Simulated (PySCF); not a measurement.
**Run report: TiAl, density-of-states run (part 1 of 2)**

The run: density-of-states run of TiAl (Pm-3m, 2 atoms in the cell). Method and program: Kohn-Sham DFT of a periodic cell in Gaussian orbitals, PBEsol, DZVP-MOLOPT-SR/GTH-PBE, no spin polarisation (PySCF 2.14.0).

The structure derives from a Materials Project entry.

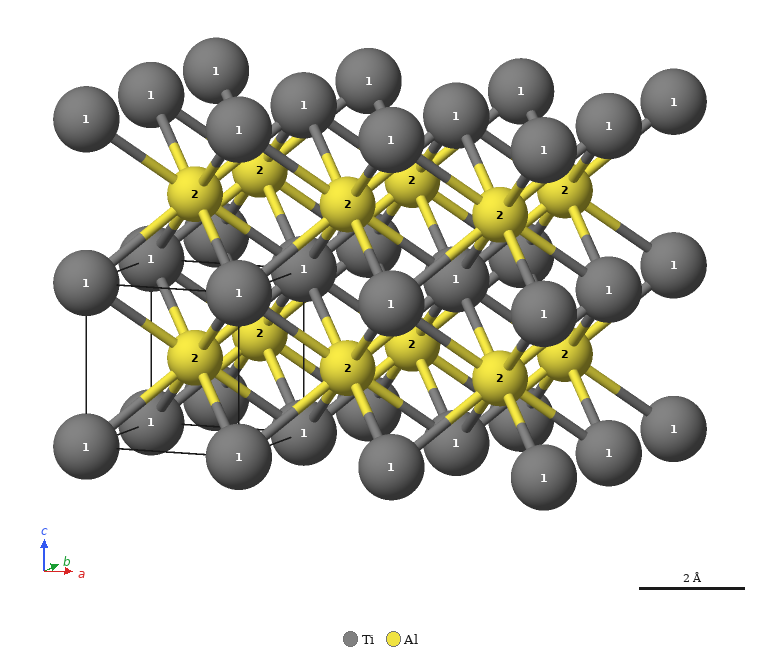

Fig. 1: The structure (ball-and-stick view of the cell of the calculation, repeated 3 × 2 × 2, seen slightly off an axis; atoms are numbered from 1 in the order of the input). An atom can appear more than once, as a periodic image. Near neighbours in the periodic cell (some may lie outside the picture): Ti has 8 Al at 2.75 Å; Al has 8 Ti at 2.75 Å.

**Input**
```python
import json
import numpy as np
from pyscf.pbc import gto, scf, dft, df

cell = gto.Cell()
cell.basis = {'Al': 'DZVP-MOLOPT-SR-GTH-q3', 'Ti': 'DZVP-MOLOPT-SR-GTH-q12'}
cell.pseudo = {'Al': 'GTH-PBE-q3', 'Ti': 'GTH-PBE-q12'}
cell.fromfile('TiAl.cif')
cell.ke_cutoff = 236  # hartree
cell.exp_to_discard = 0.02
cell.precision = 1e-08
cell.space_group_symmetry = True
cell.symmorphic = False
cell.max_memory = 5880  # MB
cell.verbose = 4
cell.build()

res = {}
kpts = cell.make_kpts([8, 8, 8], space_group_symmetry=True, time_reversal_symmetry=True)
cell.space_group_symmetry = False  # the mesh holds the operations; no search on the supercells of the integral code
mf = dft.KRKS(cell, kpts, xc='pbesol')
mf = mf.multigrid_numint()
mf = mf.smearing(sigma=0.00183747, method='fermi')  # hartree
mf.conv_tol = 1e-07
mf.max_cycle = 60

mf.kernel()
res.update(converged=bool(mf.converged), e_tot=mf.e_tot, nelec=cell.nelectron, nao=cell.nao, mesh=list(map(int, cell.mesh)), a=cell.lattice_vectors().tolist(), coords=cell.atom_coords().tolist(),
           mo_energy=[np.real(x).tolist() for x in mf.mo_energy], mo_occ=[np.real(x).tolist() for x in mf.mo_occ])
res.update(e_free=mf.e_free, e_zero=mf.e_zero)
res.update(kpts=kpts.kpts_scaled_ibz.tolist(), weights=kpts.weights_ibz.tolist())
res['parts'] = {k: float(np.real(v)) for k, v in mf.scf_summary.items() if np.isscalar(v)}
json.dump(res, open('results.json', 'w'))
if not mf.converged:
    raise SystemExit('SCF not converged')

print('levels (eV)')
for i, kp in enumerate(res['kpts'][:40]):
    print('k %7.4f %7.4f %7.4f  ' % tuple(kp), ' '.join('%.3f' % (x * 27.211386) for x in res['mo_energy'][i][:13]))

mf = mf.to_khf()  # unfold to the whole mesh
kpts = mf.kpts
# Mulliken populations
dm, s = np.asarray(mf.make_rdm1()), np.asarray(mf.get_ovlp())
sites = cell.aoslice_by_atom()[:, 2:]
tot = np.einsum('kij,kji->i', dm, s).real / len(kpts)
res['mulliken'] = [cell.atom_charge(i) - tot[a0:a1].sum() for i, (a0, a1) in enumerate(sites)]
print('Mulliken charges', np.round(res['mulliken'], 5))

# density of states, Gaussians of 0.15 eV
e = np.asarray(mf.mo_energy).real.reshape(1, -1) * 27.211386
ef = mf.get_fermi()
ef = np.max(ef) * 27.211386
x = np.arange(-15, 10.01, 0.1) + round(ef, 1)
dos = np.exp(-((x[:, None, None] - e) / 0.15) ** 2 / 2).sum(-1).T / (0.15 * np.sqrt(2 * np.pi) * len(kpts)) * 2
res.update(dos_e=x.tolist(), dos=dos.tolist())
for a, b in zip(x[::5], dos.T[::5]):
    print('%8.2f' % a, ' '.join('%9.4f' % y for y in b))

# density on a uniform mesh
grids = dft.gen_grid.UniformGrids(cell)
grids.mesh = [17, 17, 17]
grids.build()
ni = dft.numint.KNumInt()
rho = [ni.get_rho(cell, x, grids, kpts) for x in [dm]]
np.save('rho.npy', np.reshape(rho, (-1, *grids.mesh)))
res['done'] = True
json.dump(res, open('results.json', 'w'))
```

**File TiAl.cif**
```
data_TiAl
_cell_length_a 3.17906400
_cell_length_b 3.17906400
_cell_length_c 3.17906400
_cell_angle_alpha 90.00000000
_cell_angle_beta 90.00000000
_cell_angle_gamma 90.00000000
_space_group_name_H-M_alt 'P1'
_space_group_name_Hall 'P 1'
_space_group_IT_number 1
loop_
_space_group_symop_operation_xyz
'x,y,z'
loop_
_atom_site_label
_atom_site_type_symbol
_atom_site_symmetry_multiplicity
_atom_site_Wyckoff_symbol
_atom_site_fract_x
_atom_site_fract_y
_atom_site_fract_z
_atom_site_occupancy
Ti1 Ti 1 a 0.0000000000 0.0000000000 0.0000000000 1
Al1 Al 1 a 0.5000000000 0.5000000000 0.5000000000 1
```

Launch command:
```bash
OMP_NUM_THREADS=4 python -u run.py > log
```

**What the program printed**
```
UserWarning: Electron number 15 and spin 0 are not consistent in cell

  warnings.warn('Electron number %d and spin %d are not consistent '
Discarded 0 diffused primitive functions, 0 contracted functions
time reversal: False
k-points in IBZ                         weights
  0:  0.000000,  0.000000,  0.000000    1/512
  1:  0.500000, -0.000000, -0.000000    3/512
  2:  0.500000,  0.500000, -0.000000    3/512
  3:  0.500000,  0.500000,  0.500000    1/512
  4:  0.625000,  0.000000,  0.000000    6/512
  5:  0.625000,  0.500000, -0.000000    12/512
  6:  0.625000,  0.500000,  0.500000    6/512
  7:  0.625000,  0.625000,  0.000000    12/512
  8:  0.625000,  0.625000,  0.500000    12/512
  9:  0.625000,  0.625000,  0.625000    8/512
 10:  0.750000, -0.000000, -0.000000    6/512
 11:  0.750000,  0.500000,  0.000000    12/512
 12:  0.750000,  0.500000,  0.500000    6/512
 13:  0.750000,  0.625000, -0.000000    24/512
 14:  0.750000,  0.625000,  0.500000    24/512
 15:  0.750000,  0.625000,  0.625000    24/512
 16:  0.750000,  0.750000, -0.000000    12/512
 17:  0.750000,  0.750000,  0.500000    12/512
 18:  0.750000,  0.750000,  0.625000    24/512
 19:  0.750000,  0.750000,  0.750000    8/512
 20:  0.875000, -0.000000, -0.000000    6/512
 21:  0.875000,  0.500000, -0.000000    12/512
 22:  0.875000,  0.500000,  0.500000    6/512
 23:  0.875000,  0.625000, -0.000000    24/512
 24:  0.875000,  0.625000,  0.500000    24/512
 25:  0.875000,  0.625000,  0.625000    24/512
 26:  0.875000,  0.750000, -0.000000    24/512
 27:  0.875000,  0.750000,  0.500000    24/512
 28:  0.875000,  0.750000,  0.625000    48/512
 29:  0.875000,  0.750000,  0.750000    24/512
 30:  0.875000,  0.875000, -0.000000    12/512
 31:  0.875000,  0.875000,  0.500000    12/512
 32:  0.875000,  0.875000,  0.625000    24/512
 33:  0.875000,  0.875000,  0.750000    24/512
 34:  0.875000,  0.875000,  0.875000    8/512

******** <class 'pyscf.pbc.scf.smearing.SmearingKsymAdaptedKRKS'> ********
method = SmearingKsymAdaptedKRKS
initial guess = minao
damping factor = 0
level_shift factor = 0
DIIS = <class 'pyscf.scf.diis.CDIIS'>
diis_start_cycle = 1
diis_space = 8
diis_damp = 0
SCF conv_tol = 1e-07
SCF conv_tol_grad = None
SCF max_cycles = 60
direct_scf = True
direct_scf_tol = 1e-13

******** PBC SCF flags ********
N kpts (BZ) = 512
N kpts (IBZ) = 35
Exchange divergence treatment (exxdiv) = ewald
    madelung (= occupied orbital energy shift) = 0.05903597594849891
    Total energy shift due to Ewald probe charge = -1/2 * Nelec*madelung = -0.442769819614
DF object = <pyscf.pbc.df.fft.FFTDF object>
XC functionals = pbesol
small_rho_cutoff = 0
Uniform grid, mesh = [43 43 43]
Set gradient conv threshold to 0.000316228
nelec by numeric integration = 14.999999999999988
init E= -60.3174730288674
    sigma = 0.00183747  Optimized mu = 0.430890887861  entropy = 0.386097107839
nelec by numeric integration = 14.999999999996069
    Total E(T) = -60.1779805203368  Free energy = -60.1786899621896  E0 = -60.1783352412632
cycle= 1 E= -60.1779805203368  delta_E= 0.139  |g|= 0.903  |ddm|= 19.2
    sigma = 0.00183747  Optimized mu = 0.392487746664  entropy = 0.439194039365
nelec by numeric integration = 14.999999999974335
    Total E(T) = -60.136645227579  Free energy = -60.1374522334505  E0 = -60.1370487305148
cycle= 2 E= -60.136645227579  delta_E= 0.0413  |g|= 2.17  |ddm|= 6.51
    sigma = 0.00183747  Optimized mu = 0.427099208726  entropy = 0.473871215547
nelec by numeric integration = 14.99999999998144
    Total E(T) = -60.1839861652974  Free energy = -60.1848568894398  E0 = -60.1844215273686
cycle= 3 E= -60.1839861652974  delta_E= -0.0473  |g|= 0.426  |ddm|= 4.38
    sigma = 0.00183747  Optimized mu = 0.420944994928  entropy = 0.458781540961
nelec by numeric integration = 14.999999999990752
    Total E(T) = -60.1859357556236  Free energy = -60.1867787529416  E0 = -60.1863572542826
cycle= 4 E= -60.1859357556236  delta_E= -0.00195  |g|= 0.0316  |ddm|= 0.799
    sigma = 0.00183747  Optimized mu = 0.42131125633  entropy = 0.459550683964
nelec by numeric integration = 14.99999999999032
    Total E(T) = -60.1859449108324  Free energy = -60.1867893214276  E0 = -60.18636711613
cycle= 5 E= -60.1859449108324  delta_E= -9.16e-06  |g|= 0.00029  |ddm|= 0.0522
    sigma = 0.00183747  Optimized mu = 0.421314458863  entropy = 0.45955449775
nelec by numeric integration = 14.99999999999031
    Total E(T) = -60.1859449046647  Free energy = -60.1867893222676  E0 = -60.1863671134662
cycle= 6 E= -60.1859449046647  delta_E= 6.17e-09  |g|= 1.63e-05  |ddm|= 0.000445
    sigma = 0.00183747  Optimized mu = 0.421315284201  entropy = 0.45955484652
```

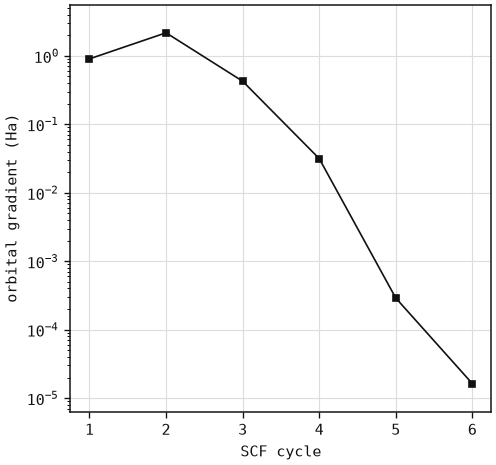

Fig. 2: Convergence of the self-consistent field: orbital gradient against the SCF cycle. The residual comes down, with one marked jump up, by a factor of about 2.5, at step 2.

```
nelec by numeric integration = 14.99999999999031
    Total E(T) = -60.1859449040047  Free energy = -60.1867893222485  E0 = -60.1863671131266
Extra cycle  E= -60.1859449040047  delta_E= 6.6e-10  |g|= 4.58e-05  |ddm|= 0.000106
converged SCF energy = -60.1859449040047
levels (eV)
k  0.0000  0.0000  0.0000   -46.609 -21.335 -21.335 -21.335 2.187 9.992 9.992 13.264 13.264 13.264 15.972 15.972 15.972
k  0.5000 -0.0000 -0.0000   -46.595 -21.512 -21.318 -21.318 5.443 6.229 10.923 11.615 11.615 13.489 14.482 19.205 21.079
k  0.5000  0.5000 -0.0000   -46.581 -21.487 -21.487 -21.302 6.437 9.351 9.351 9.959 12.162 12.162 14.219 16.176 16.277
k  0.5000  0.5000  0.5000   -46.567 -21.465 -21.465 -21.465 8.335 8.335 8.335 12.094 14.279 14.279 14.459 14.459 14.459
k  0.6250  0.0000  0.0000   -46.597 -21.486 -21.321 -21.321 4.291 7.568 10.758 11.784 11.784 13.455 14.330 19.365 19.365
k  0.6250  0.5000 -0.0000   -46.583 -21.490 -21.462 -21.304 6.236 8.343 9.698 10.732 12.073 12.322 14.264 16.537 16.542
k  0.6250  0.5000  0.5000   -46.569 -21.468 -21.468 -21.441 7.891 8.454 8.454 12.781 12.851 14.007 14.007 14.270 15.492
k  0.6250  0.6250  0.0000   -46.585 -21.467 -21.464 -21.307 5.776 8.638 9.438 11.107 12.153 12.320 14.306 16.115 17.530
k  0.6250  0.6250  0.5000   -46.571 -21.471 -21.445 -21.444 7.495 8.492 8.671 12.604 12.793 13.446 13.704 14.617 16.305
k  0.6250  0.6250  0.6250   -46.573 -21.449 -21.447 -21.447 7.058 8.771 8.771 12.282 12.730 12.730 14.028 15.723 15.723
k  0.7500 -0.0000 -0.0000   -46.602 -21.423 -21.326 -21.326 3.155 9.060 10.408 12.255 12.255 13.374 14.278 17.788 17.788
k  0.7500  0.5000  0.0000   -46.588 -21.499 -21.403 -21.310 5.854 7.240 10.478 11.087 11.872 12.747 14.382 17.262 17.856
k  0.7500  0.5000  0.5000   -46.574 -21.476 -21.476 -21.384 7.152 8.771 8.771 11.302 13.180 13.180 14.249 14.426 16.001
k  0.7500  0.6250 -0.0000   -46.590 -21.474 -21.406 -21.313 5.035 8.215 10.116 11.353 12.017 12.700 14.407 16.446 19.060
k  0.7500  0.6250  0.5000   -46.576 -21.479 -21.452 -21.387 6.864 8.526 9.058 11.460 12.550 13.002 14.496 14.884 16.776
k  0.7500  0.6250  0.6250   -46.578 -21.456 -21.454 -21.389 6.406 8.960 9.027 11.457 12.329 12.571 14.974 15.188 16.778
k  0.7500  0.7500 -0.0000   -46.595 -21.416 -21.411 -21.318 4.043 9.488 9.656 11.575 12.301 12.708 14.665 15.868 19.101
k  0.7500  0.7500  0.5000   -46.581 -21.488 -21.395 -21.392 6.364 7.964 9.619 11.707 11.962 12.586 14.541 16.075 18.092
k  0.7500  0.7500  0.6250   -46.583 -21.463 -21.398 -21.395 5.710 8.736 9.646 11.640 11.764 12.352 14.960 16.166 16.974
k  0.7500  0.7500  0.7500   -46.588 -21.408 -21.401 -21.401 4.840 9.678 9.678 11.247 11.998 11.998 15.936 15.936 16.245
k  0.8750 -0.0000 -0.0000   -46.607 -21.360 -21.332 -21.332 2.431 9.841 10.106 12.889 12.889 13.296 15.094 16.541 16.541
k  0.8750  0.5000 -0.0000   -46.592 -21.508 -21.343 -21.316 5.553 6.493 11.002 11.266 11.687 13.249 14.461 18.317 19.963
k  0.8750  0.5000  0.5000   -46.579 -21.483 -21.483 -21.326 6.620 9.156 9.156 10.306 12.465 12.465 14.228 15.820 16.152
k  0.8750  0.6250 -0.0000   -46.595 -21.483 -21.346 -21.318 4.488 7.740 10.702 11.536 11.850 13.208 14.380 17.671 19.640
k  0.8750  0.6250  0.5000   -46.581 -21.487 -21.459 -21.329 6.399 8.431 9.482 10.864 12.361 12.385 14.334 16.160 16.632
k  0.8750  0.6250  0.6250   -46.583 -21.464 -21.461 -21.331 5.940 8.782 9.310 11.141 12.178 12.398 14.478 15.979 17.486
k  0.8750  0.7500 -0.0000   -46.600 -21.421 -21.352 -21.324 3.383 9.201 10.300 11.908 12.295 13.116 14.541 16.615 18.190
k  0.8750  0.7500  0.5000   -46.586 -21.496 -21.400 -21.335 5.988 7.444 10.187 11.252 12.121 12.467 14.454 17.134 18.155
k  0.8750  0.7500  0.6250   -46.588 -21.471 -21.403 -21.337 5.212 8.375 10.018 11.428 11.969 12.457 14.601 16.499 18.342
k  0.8750  0.7500  0.7500   -46.593 -21.413 -21.408 -21.343 4.249 9.642 9.670 11.636 11.909 12.423 15.079 15.982 17.595
k  0.8750  0.8750 -0.0000   -46.605 -21.359 -21.357 -21.330 2.673 9.889 10.051 12.465 12.800 13.102 15.399 15.777 17.042
k  0.8750  0.8750  0.5000   -46.590 -21.505 -21.342 -21.340 5.668 6.743 10.896 11.108 11.862 12.967 14.475 18.328 18.943
k  0.8750  0.8750  0.6250   -46.593 -21.479 -21.344 -21.342 4.679 7.912 10.614 11.443 11.862 12.917 14.478 17.817 18.010
k  0.8750  0.8750  0.7500   -46.598 -21.418 -21.350 -21.348 3.607 9.332 10.259 11.875 12.014 12.795 14.855 16.868 16.970
k  0.8750  0.8750  0.8750   -46.603 -21.358 -21.354 -21.354 2.912 9.989 9.989 12.242 12.699 12.699 15.902 15.902 16.247
Mulliken charges [-0.66326  0.66326]

WARN: Occupied band above Fermi level:
k=156, mo_e=[-1.711629 -0.789352 -0.788339 -0.785944  0.252239  0.313324  0.332857
  0.421147  0.461202  0.4778    0.532707  0.546968  0.616503  0.669591
  0.741878  0.781359  1.054746  1.061745  1.182367  1.28686   1.295412
  1.391295  1.648452  1.649582  1.659776  1.731704  1.872694  1.962418
  2.063916  2.174386  2.181412  2.226194  2.245343  2.371112  2.420971
  2.542385  2.565162  2.637512  5.224336], mo_occ=[2.       2.       2.       2.       2.       2.       2.       1.045722
 0.       0.       0.       0.       0.       0.       0.       0.
 0.       0.       0.       0.       0.       0.       0.       0.
 0.       0.       0.       0.       0.       0.       0.       0.
 0.       0.       0.       0.       0.       0.       0.      ]

WARN: Occupied band above Fermi level:
k=163, mo_e=[-1.711629 -0.789352 -0.788339 -0.785944  0.252239  0.313324  0.332857
  0.421147  0.461202  0.4778    0.532707  0.546968  0.616503  0.669591
  0.741878  0.781359  1.054746  1.061745  1.182367  1.28686   1.295412
  1.391295  1.648452  1.649582  1.659776  1.731704  1.872694  1.962418
  2.063916  2.174386  2.181412  2.226194  2.245343  2.371112  2.420971
  2.542385  2.565162  2.637512  5.224336], mo_occ=[2.       2.       2.       2.       2.       2.       2.       1.045722
 0.       0.       0.       0.       0.       0.       0.       0.
 0.       0.       0.       0.       0.       0.       0.       0.
 0.       0.       0.       0.       0.       0.       0.       0.
 0.       0.       0.       0.       0.       0.       0.      ]

WARN: Occupied band above Fermi level:
k=165, mo_e=[-1.711629 -0.789352 -0.788339 -0.785944  0.252239  0.313324  0.332857
  0.421147  0.461202  0.4778    0.532707  0.546968  0.616503  0.669591
  0.741878  0.781359  1.054746  1.061745  1.182367  1.28686   1.295412
  1.391295  1.648452  1.649582  1.659776  1.731704  1.872694  1.962418
  2.063916  2.174386  2.181412  2.226194  2.245343  2.371112  2.420971
  2.542385  2.565162  2.637512  5.224336], mo_occ=[2.       2.       2.       2.       2.       2.       2.       1.045722
 0.       0.       0.       0.       0.       0.       0.       0.
 0.       0.       0.       0.       0.       0.       0.       0.
 0.       0.       0.       0.       0.       0.       0.       0.
 0.       0.       0.       0.       0.       0.       0.      ]

WARN: Occupied band above Fermi level:
k=172, mo_e=[-1.711629 -0.789352 -0.788339 -0.785944  0.252239  0.313324  0.332857
  0.421147  0.461202  0.4778    0.532707  0.546968  0.616503  0.669591
  0.741878  0.781359  1.054746  1.061745  1.182367  1.28686   1.295412
  1.391295  1.648452  1.649582  1.659776  1.731704  1.872694  1.962418
  2.063916  2.174386  2.181412  2.226194  2.245343  2.371112  2.420971
  2.542385  2.565162  2.637512  5.224336], mo_occ=[2.       2.       2.       2.       2.       2.       2.       1.045722
 0.       0.       0.       0.       0.       0.       0.       0.
 0.       0.       0.       0.       0.       0.       0.       0.
 0.       0.       0.       0.       0.       0.       0.       0.
 0.       0.       0.       0.       0.       0.       0.      ]

WARN: Occupied band above Fermi level:
k=212, mo_e=[-1.711629 -0.789352 -0.788339 -0.785944  0.252239  0.313324  0.332857
  0.421147  0.461202  0.4778    0.532707  0.546968  0.616503  0.669591
  0.741878  0.781359  1.054746  1.061745  1.182367  1.28686   1.295412
  1.391295  1.648452  1.649582  1.659776  1.731704  1.872694  1.962418
  2.063916  2.174386  2.181412  2.226194  2.245343  2.371112  2.420971
  2.542385  2.565162  2.637512  5.224336], mo_occ=[2.       2.       2.       2.       2.       2.       2.       1.045722
 0.       0.       0.       0.       0.       0.       0.       0.
 0.       0.       0.       0.       0.       0.       0.       0.
 0.       0.       0.       0.       0.       0.       0.       0.
 0.       0.       0.       0.       0.       0.       0.      ]

WARN: Occupied band above Fermi level:
k=226, mo_e=[-1.711629 -0.789352 -0.788339 -0.785944  0.252239  0.313324  0.332857
  0.421147  0.461202  0.4778    0.532707  0.546968  0.616503  0.669591
  0.741878  0.781359  1.054746  1.061745  1.182367  1.28686   1.295412
  1.391295  1.648452  1.649582  1.659776  1.731704  1.872694  1.962418
  2.063916  2.174386  2.181412  2.226194  2.245343  2.371112  2.420971
  2.542385  2.565162  2.637512  5.224336], mo_occ=[2.       2.       2.       2.       2.       2.       2.       1.045722
 0.       0.       0.       0.       0.       0.       0.       0.
 0.       0.       0.       0.       0.       0.       0.       0.
 0.       0.       0.       0.       0.       0.       0.       0.
 0.       0.       0.       0.       0.       0.       0.      ]

WARN: Occupied band above Fermi level:
k=230, mo_e=[-1.711629 -0.789352 -0.788339 -0.785944  0.252239  0.313324  0.332857
  0.421147  0.461202  0.4778    0.532707  0.546968  0.616503  0.669591
  0.741878  0.781359  1.054746  1.061745  1.182367  1.28686   1.295412
  1.391295  1.648452  1.649582  1.659776  1.731704  1.872694  1.962418
  2.063916  2.174386  2.181412  2.226194  2.245343  2.371112  2.420971
  2.542385  2.565162  2.637512  5.224336], mo_occ=[2.       2.       2.       2.       2.       2.       2.       1.045722
 0.       0.       0.       0.       0.       0.       0.       0.
 0.       0.       0.       0.       0.       0.       0.       0.
 0.       0.       0.       0.       0.       0.       0.       0.
 0.       0.       0.       0.       0.       0.       0.      ]
```
